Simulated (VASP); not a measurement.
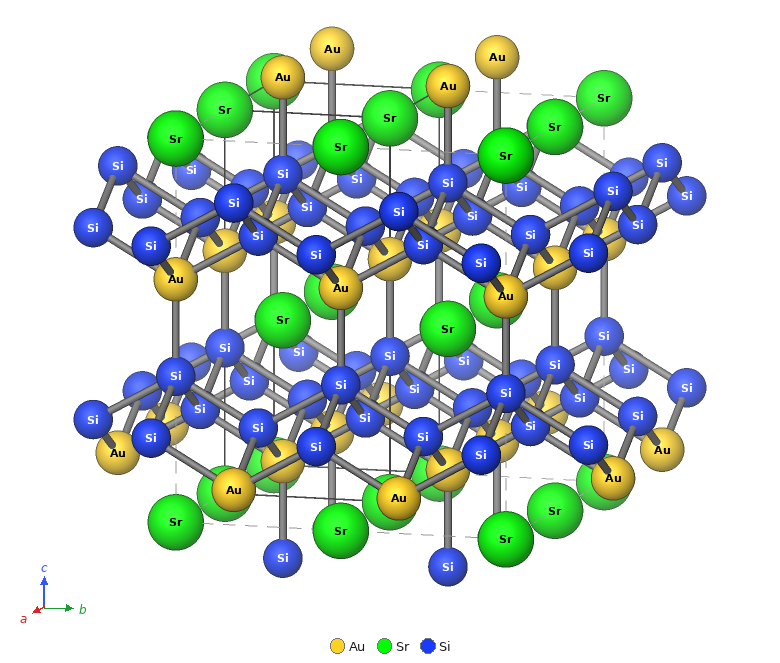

System SrSi₃Au (space group I4mm, No. 107); source of the atomic positions: the end point of a relaxation with VASP Kohn-Sham DFT of a periodic cell, PBE, VASP PAW PBE potentials, materialsproject in VASP 6.6.1.

Bonds are taken as Au–Si below 2.9 Å and Si–Si below 2.8 Å; Sr is left out of the net, as the electropositive filling of the structure; no other contact counts. Atoms with one bond or none are removed and atoms with two bonds are replaced by edges, until no such atom is left.

Question: What kind of net remains, and which atoms are its nodes?

Answer: A binodal (4,5)-connected, three-periodic net: Si(4b) is a 4-connected node; Au and Si(2a) are 5-connected nodes, in the ratio 1:1.

Question: Does the net have a name?

Answer: It is the tcs net, known from the Cr-Si framework of the ThCr2Si2 type with its Si-Si bonds.

Question: Is the net interpenetrated?

Answer: It is a single net, without interpenetration.

Question: How many nodes does the smallest cycle have?

Answer: Four.

The simplified net, drawn on the atoms' positions. Nodes are coloured by topological kind. Short stubs are edges that leave the cut-out.

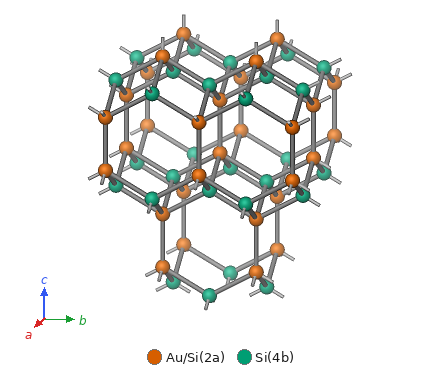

Run time: the PBE cell relaxation behind this (5 atoms in its input) took 7.6 min (wall time) on one MPI rank of AMD EPYC 9R45 (Zen 5). Launch command: `mpirun -np 1 vasp_std > vasp.out`. The host was shared, so the time is rough.
